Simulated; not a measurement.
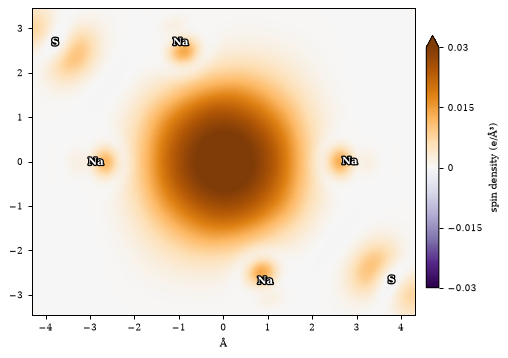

A sulfur vacancy in Na2S (36-site supercell, charge +1 at the neutral defect's positions). Spin density (up less down): a map on a plane through the defect site (centre) and two of its neighbours; periodic copies of the defect may show near the edges.

Host space group Fm-3m; k mesh 2×2×2, Gaussian smearing of 0.05 eV; spin-polarised; the charge is compensated by a uniform background, with no correction for the cell's size. Periodic copies of the defect are only 9.3 Å apart, so its states may overlap. The defect started at one place with small seeded moments; other sites and spin states weren't tried.

The calculation used DFT PBE, scalar-relativistic, plane waves, PAW.

In a PAW calculation such maps are meaningful between the atoms, not at the nuclei.

Question: How large is the moment, and where does it sit?

Answer: The supercell carries 1.0 μB. The unpaired spin has much of its density in the empty site itself. Atomic cells share that density out among the neighbours: about 65 % lies on the eight atoms within 2.9 Å of the site, out of 35. The largest shares are on eight Na atoms 2.9 Å from the site (65 % together).

Cost: 3 timed runs behind this (inputs of 35 to 36 atoms) needed 10 s to 2.1 min of wall time each, on 4 threads of Arm Neoverse V2. Launch command: `dft run input.yaml --threads 4 --pin off --max-ram 10240MiB --backend cpu --events-out ev --progress --plain --runs-dir out`. The hosts were shared, so the times are rough. The program was a development build.
